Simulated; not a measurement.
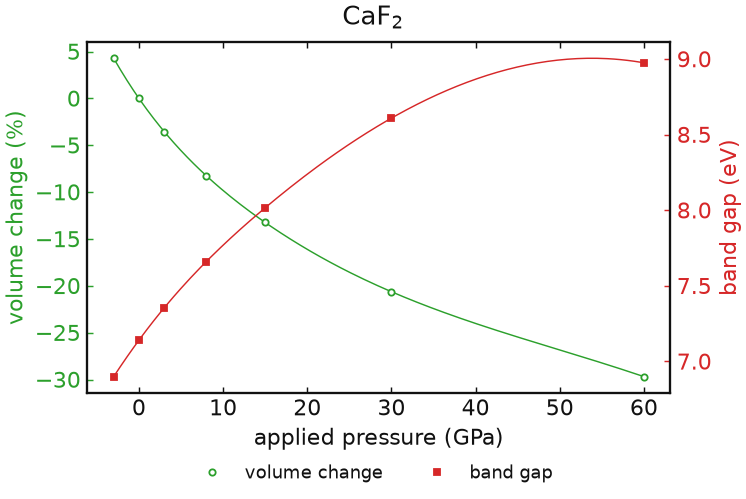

Calculation: volume, enthalpy and cell of a crystal along a series of hydrostatic pressures at zero temperature, keeping its symmetry; changes are against the given cell; the k mesh follows the cell and the gap; plane waves with PAW datasets, Γ-centred k mesh. Level: PBE, no spin polarisation.

```
                        setting     value
                    wave cutoff    420 eV
                    occupations  Gaussian
        k mesh at zero pressure     8×8×8
smearing width at zero pressure   0.02 eV
```

Cell as given: a = 3.897 Å, b = 3.897 Å, c = 3.897 Å, α = 60.00°, β = 60.00°, γ = 60.00°; 3 atoms.

**Figure.** Volume change and band gap against applied pressure for CaF₂, space group Fm-3m (No. 225).

The volume change falls from 4.28 % at applied pressure −3 GPa to −29.69 % at 60 GPa. The band gap stays open and runs from 6.899 eV at applied pressure −3 GPa to 8.975 eV at 60 GPa.

Timing: 7 timed runs behind this (inputs of 3 atoms) took 1.1 to 16 s of wall time each (median 7.7 s), on 1 to 4 threads of AMD EPYC (Zen 3) or Arm Neoverse V2. Among them: PBE cell relaxation, 1.1 s on 4 threads. The hosts were shared, so the times are rough. The program was a development build.
